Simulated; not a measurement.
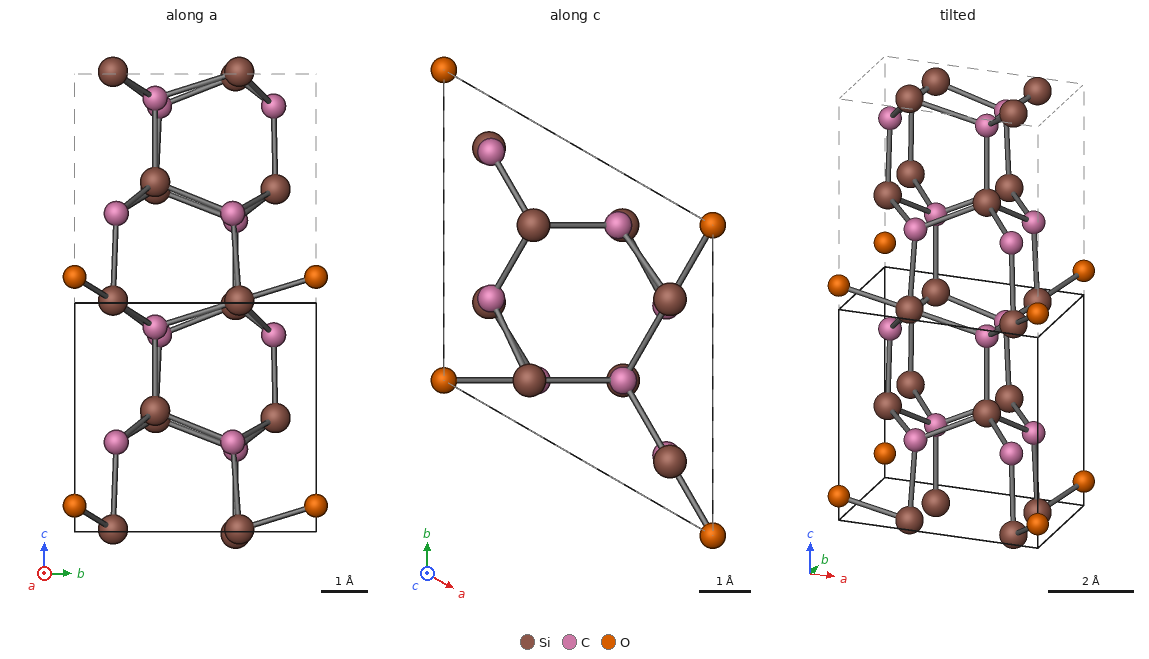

We look at a ball-and-stick model of the crystal along the a axis, along the c axis and slightly off an axis. The conventional unit cell (solid box) is repeated to 1×1×2 cells.

Characterise what is shown.

The stoichiometry is Si8C8O. Space group: P3m1 (No. 156). Lattice: primitive hexagonal. The cell holds 17 atoms (8 Si, 8 C, 1 O), Z = 1. The coordination shell of C holds four Si in a distorted tetrahedral arrangement at about 1.8 to 2.0 Å. Each O has three Si in a trigonal pyramidal arrangement at about 1.8 Å. The numbers of neighbours within bonding distance are Si 4 to 5 (mean 4.4). The bonds build a three-dimensional framework.

The cell started as a structure listed in the Materials Project, repeated into a supercell with a point defect put in. The atoms were relaxed in a fixed cell with the program, DFT PBE, scalar-relativistic, plane waves, PAW.

Timing: the PBE relaxation behind this (17 atoms in its input) took 11 s (wall time) on 4 threads of Arm Neoverse V1, with a peak memory of 0.52 GiB. The host was shared with other jobs. The program was a development build.
